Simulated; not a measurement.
ZrO2: geometry relaxation (part 1 of 4)

System: ZrO2 (slab, 9 atoms in the cell).
Method: DFT, r2SCAN, plane waves, PAW, no spin polarisation.

The structure derives from an entry of the Crystallography Open Database. Some settings of this run were made unusual or wrong on purpose. The input holds or restrains some coordinates.

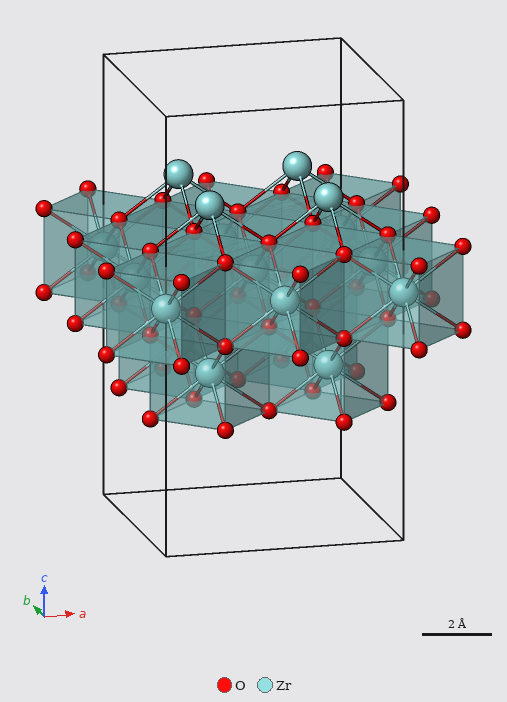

*The starting structure (polyhedral view of the 2 × 2 repeat of the cell, with the vacuum cut short, seen slightly off an axis; polyhedra are completed across the faces of the cell). An atom can appear more than once, as a periodic image.*

**What the run reported**

| quantity | value |
| --- | --- |
| outcome | converged under the restraints of the input |
| electrons treated | 72 |
| free energy | −16006.7796 eV |
| Fermi energy | −0.478 eV |
| gap on the k-point mesh | none (metallic) |
| final volume | 302.56 Å³ |
| largest force (length of the vector) at the end, held atoms and coordinates included | 10.724 eV/Å |
| hardware | 2 threads of Arm Neoverse V2, 24 GiB of memory available, shared host |
| wall time | 53 s (CPU time 1.7 min) |
| peak memory | 0.92 GiB |

This input holds a deliberate fault: one k-point for a small cell (`kpoints.mp_grid.grid`). One point cannot sample the zone of a small cell. The program still converged; that alone doesn't make its numbers results for the intended system.

**Input**
```yaml
crystal:
  lattice:
    - [3.5987746933, 0.0, 0.0]
    - [0.0, 3.5987746933, 0.0]
    - [0.0, 0.0, 23.361794974]
  atoms:
    - { symbol: O, position: [0.5, 0.0, 0.3638419055] }
    - { symbol: O, position: [0.0, 0.5, 0.3638419055] }
    - { symbol: Zr, position: [0.5, 0.5, 0.4183051433] }
    - { symbol: O, position: [0.0, 0.5, 0.4727683811] }
    - { symbol: O, position: [0.5, 0.0, 0.4727683811] }
    - { symbol: Zr, position: [0.0, 0.0, 0.5272316189] }
    - { symbol: O, position: [0.5, 0.0, 0.5816948567] }
    - { symbol: O, position: [0.0, 0.5, 0.5816948567] }
    - { symbol: Zr, position: [0.5, 0.5, 0.6361580945] }
basis:
  ecutwfc: 500
kpoints:
  mp_grid: { grid: [1, 1, 1] }
hamiltonian:
  xc: r2scan
scf:
  occupations: { method: gaussian, width: 0.05 }
  max_iter: 50
output:
  forces: true
  eigenvalues: true
relax:
  adjacent_minimum: "off"
  f_tol: 0.03
  max_steps: 70
  constraints: [{ sites: [0, 1, 2, 3, 4] }]
efield:
  axis: 3
  dipole_correction: true
  ramp_width: 0.04
```

Run as:
```bash
dft run input.yaml --threads 2 --pin off --max-ram 5120MiB --backend cpu --events-out ev --progress --plain --runs-dir out
```

**What the program printed**
```
The last accepted step is kept in [file] (removed where the run ends without a failure and the disk answers)
Engine: dft, aarch64-unknown-linux-gnu
Pseudopotentials: kind: paw
Pseudopotential: O, paw, valence charge 6, recommended cutoff 500 eV (meta_gga), O.paw
Pseudopotential: Zr, paw, valence charge 12, recommended cutoff 500 eV (meta_gga), Zr.paw
Functional definition: r2SCAN
  parameter k0 = 0.174
  parameter k1 = 0.065
  parameter a1 = 4.9479
  exchange = r2scan_x(k0 = k0, k1 = k1, a1 = a1)
  correlation = r2scan_c
Crystal: 9 atoms, lattice volume = 302.563 Å³
Basis set: ecut = 500 eV, 7757 PW (Γ), exchange–correlation on 108×108×720 points (64 copies of the dense FFT grid, shifted against one another)
Bands: 45, of which v1, the nominal top of the filled ones, is band 36 counted from 1 (35 counted from 0)
Symmetry: 8 space group operations
Space group: P4mm (ITA 99), of the structure as read, at distance tolerance 6.7e-5 Å
k-points: 1
Non-local potential: O, projectors of the file, l = 0: 2, l = 1: 2, l = 2: 1
Non-local potential: Zr, projectors of the file, l = 0: 3, l = 1: 2, l = 2: 2, l = 3: 2
PAW form: soft (Blöchl's): semilocal exchange-correlation on the pseudo side does not see the compensation charge
PAW frozen core: O, regenerated for the run's functional (the file was generated under x = pbe(κ = 0.804, μ = 0.2195149727645171), c = pbe(β = 0.06672455060314922))
PAW frozen core: Zr, regenerated for the run's functional (the file was generated under x = pbe(κ = 0.804, μ = 0.2195149727645171), c = pbe(β = 0.06672455060314922))
PAW one-centre angular grid: O, 302 points (default); XC on 160 Gauss nodes
PAW one-centre angular grid: Zr, 590 points (default); XC on 160 Gauss nodes
Initial density: superposition of atomic densities (neutral atoms: chi_scale 0, normalization atom), corrected by the library's trained network
Initial wavefunctions: pseudopotential atomic-orbital guess
Functional: x = r2scan, c = r2scan; τ floored in thin density (d = 2e-4 eV/Å³)
```
